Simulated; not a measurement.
System: BaHCl, space group P4/nmm (No. 129), 6 atoms in the cell.

```cif
data_structure
_symmetry_space_group_name_H-M 'P4/nmm:1'
_symmetry_Int_Tables_number 129
_cell_length_a 4.4080
_cell_length_b 4.4080
_cell_length_c 7.2020
_cell_angle_alpha 90.000
_cell_angle_beta 90.000
_cell_angle_gamma 90.000
_cell_volume 139.94
loop_
_atom_site_label
_atom_site_type_symbol
_atom_site_symmetry_multiplicity
_atom_site_Wyckoff_symbol
_atom_site_fract_x
_atom_site_fract_y
_atom_site_fract_z
_atom_site_occupancy
Ba1 Ba 2 c 0.00000 0.50000 0.21500 1
H1 H 2 a 0.00000 0.00000 0.00000 1
Cl1 Cl 2 c 0.00000 0.50000 0.65000 1
```

DFT, PBE, all-electron LAPW, scalar-relativistic, no spin polarisation, 6×6×4 k mesh.

Predict the main features of the band structure. The path is Γ–X–M–Γ–Z–R–A–Z–X.

The material is gapped. The gap along this path is 3.28 eV and direct: both edges lie at Z. The top valence level at Z is a single band, not degenerate (spin aside). The top valence band spans 0.4 eV and the lowest conduction band 2.1 eV. The direct gaps are 5.05 eV at R, 4.62 eV at M and 5.15 eV at X.

The atoms aren't at rest in this cell (largest force 0.4 eV/Å), so the relaxed material can differ.

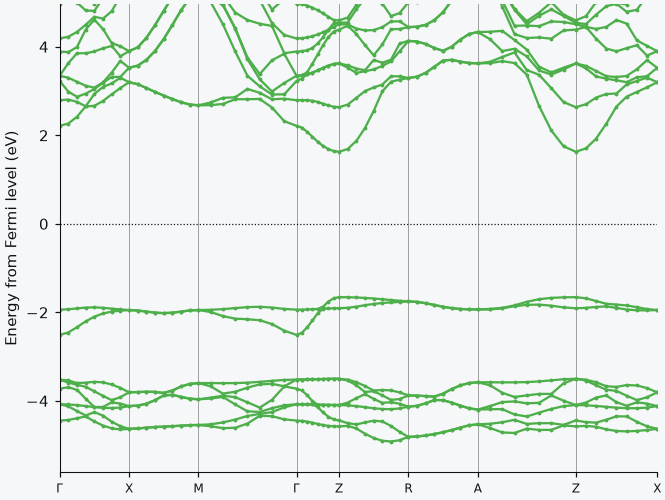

Band structure. Energies are counted from the Fermi level. The path runs straight from each named point to the next.

Run time: the run behind this (6 atoms in its input) took 15 s on 2 threads (processor not recorded). The program was a development build.
